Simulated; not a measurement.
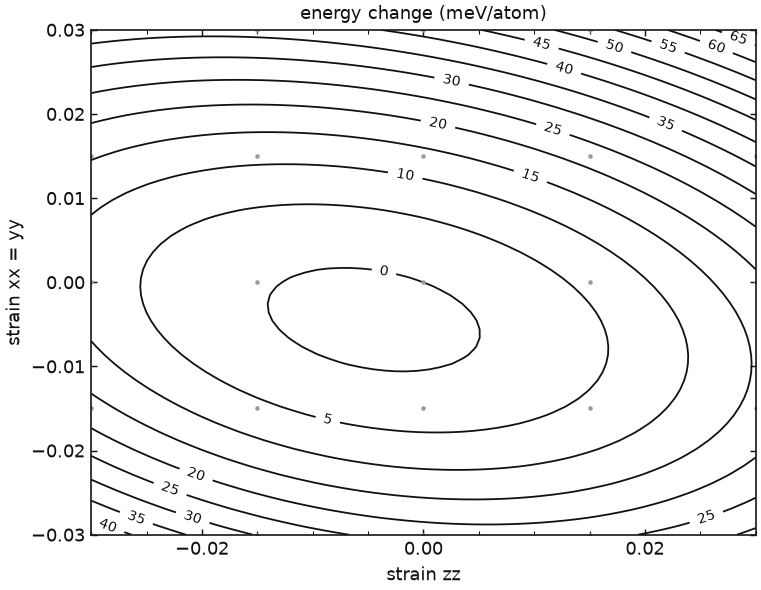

Plotted: map of the energy change over strain zz and strain xx = yy.

Calculation: biaxial strain in the xy plane and strain along z of a crystal, fractional coordinates fixed, by plane-wave density functional theory with PAW datasets, free energies less that of the undisturbed cell, pressure positive in compression. Level: r2SCAN, no spin polarisation.

Q: For which of these solids was it computed?
A. Ir, P6_3/mmc (No. 194), 14.6 Å³/atom
B. Mo, P6/mmm (No. 191), 16.6 Å³/atom
C. BN, F-43m (No. 216), 6.0 Å³/atom

A: C, BN: energy change from 0.00 meV/atom to 69.62 meV/atom. The others give: Ir, energy change from −7 meV/atom to 181 meV/atom; Mo, energy change from 0 meV/atom to 107 meV/atom.

For BN, limits of the calculation: reference crystal is not relaxed.

For Ir, limits of the calculation: reference crystal is not relaxed.

For Mo, limits of the calculation: reference crystal is not relaxed.

Cost: 75 of the runs behind this (r2SCAN single point) took 3.1 to 25 s of wall time each (median 13 s), on one thread of various AMD EPYC and Intel Xeon processors. The hosts were shared, so the times are rough. The program was a development build.
